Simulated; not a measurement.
A series of calculations on NbN

## 1. One mode

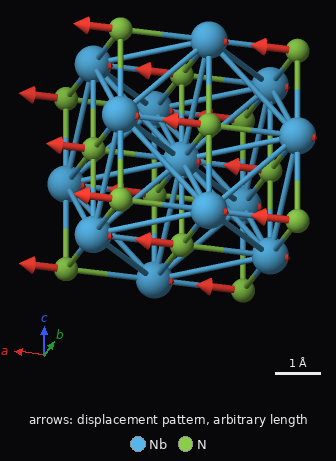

One vibrational mode of crystalline NbN relaxed at 50 GPa at the zone centre. Displacements are drawn as red arrows; their common scale and sign are arbitrary. The picture is a ball-and-stick view of the conventional cell (4 times the calculation's cell), seen from a free direction. Lengths and directions refer to the drawn axes.

Method: DFT LDA, scalar-relativistic, plane waves, PAW. (plane-wave cutoff 420 eV; k-point mesh 18 × 18 × 18; occupations fermi dirac; smearing width 0.15 eV; target pressure 50 GPa; no spin polarisation)

The frequencies depend somewhat on the k-mesh and the smearing.

Q: Give the symmetry, activity and frequency of this mode.

A: This is the T₁u mode (triply degenerate; one member of the set is drawn) at 562 cm⁻¹, the only optical level, infrared-active by symmetry. The N sublattice moves against the Nb sublattice, along a; it stretches short N–Nb bonds (2.10 Å); the kinetic energy is shared as N 87 %, Nb 13 %. In this calculation the crystal has no gap, so free carriers would screen its infrared response.

## 2. One mode

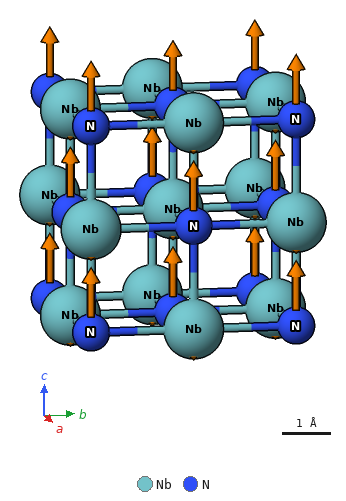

One vibrational mode of a crystal of NbN relaxed at 2 GPa at the zone centre. Displacements are drawn as orange arrows; their common scale and sign are arbitrary. The picture is a ball-and-stick view of the conventional cell (4 times the calculation's cell), seen slightly off an axis. Lengths and directions refer to the drawn axes.

These are results of DFT PBE, scalar-relativistic, plane waves, PAW, not measurements. Set-up: plane-wave cutoff 420 eV; k-point mesh 16 × 16 × 16; occupations fermi dirac; smearing width 0.15 eV; target pressure 2 GPa; no spin polarisation.

The frequencies depend somewhat on the k-mesh and the smearing.

Q: Give the symmetry, activity and frequency of this mode.

A: This is the T₁u mode (triply degenerate; one member of the set is drawn) at 384 cm⁻¹, the only optical level, infrared-active by symmetry. The N sublattice moves against the Nb sublattice, along c; it stretches short N–Nb bonds (2.21 Å); the kinetic energy is shared as N 87 %, Nb 13 %. In this calculation the crystal has no gap, so free carriers would screen its infrared response.

## 3. Softest mode

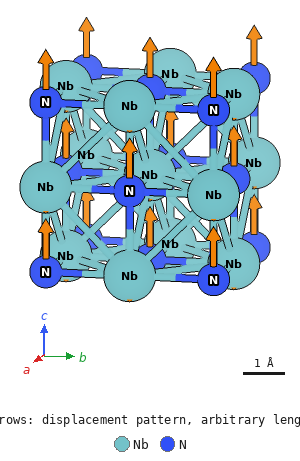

The lowest optical mode of solid NbN relaxed at 40 GPa, space group Fm-3m (No. 225), at the zone centre. The orange arrows are the displacements of the atoms (eigenvector over the root of the mass), of arbitrary overall length and sign. A ball-and-stick model of the conventional cell (4 times the calculation's cell), seen slightly off an axis. Lengths and directions refer to the drawn axes.

Theory: DFT LDA, scalar-relativistic, plane waves, PAW.

The input:
```yaml
crystal:
  lattice:
    - [0.0, 2.1115888559, 2.1115888559]
    - [2.1115888559, 0.0, 2.1115888559]
    - [2.1115888559, 2.1115888559, 0.0]
  atoms:
    - { symbol: Nb, position: [0.5, 0.5, 0.5] }
    - { symbol: "N", position: [0.0, 0.0, 0.0] }
basis:
  ecutwfc: 420
kpoints:
  mp_grid: { grid: [18, 18, 18] }
hamiltonian:
  xc: lda
scf:
  occupations: { method: fermi_dirac, width: 0.15 }
output:
  eigenvalues: true
phonons:
  method: dfpt
  eigenvectors: true
```

Run as
```bash
dft run input.yaml --threads 1 --pin off --max-ram 3072MiB --backend cpu --events-out ev --progress --plain --runs-dir out
```

The frequencies depend somewhat on the k-mesh and the smearing.

Is the structure stable against all modes at this point?

Answer. Yes: this softest mode has a real frequency, and so have all others here. That speaks for this wave vector alone: the rest of the zone isn't judged here. This is the T₁u mode (triply degenerate; one member of the set is drawn) at 539 cm⁻¹, the only optical level, infrared-active by symmetry. The N sublattice moves against the Nb sublattice, along c; it stretches short N–Nb bonds (2.11 Å); the kinetic energy is shared as N 87 %, Nb 13 %. In this calculation the crystal has no gap, so free carriers would screen its infrared response.

Wall-clock times: PBE phonon run, 73 s; LDA phonon run (2 runs), 76 to 81 s each. They ran on one thread of Intel Xeon at 2.5 GHz (Skylake/Cascade Lake). This isn't a like-for-like benchmark. The hosts were shared, and the program was a development build.
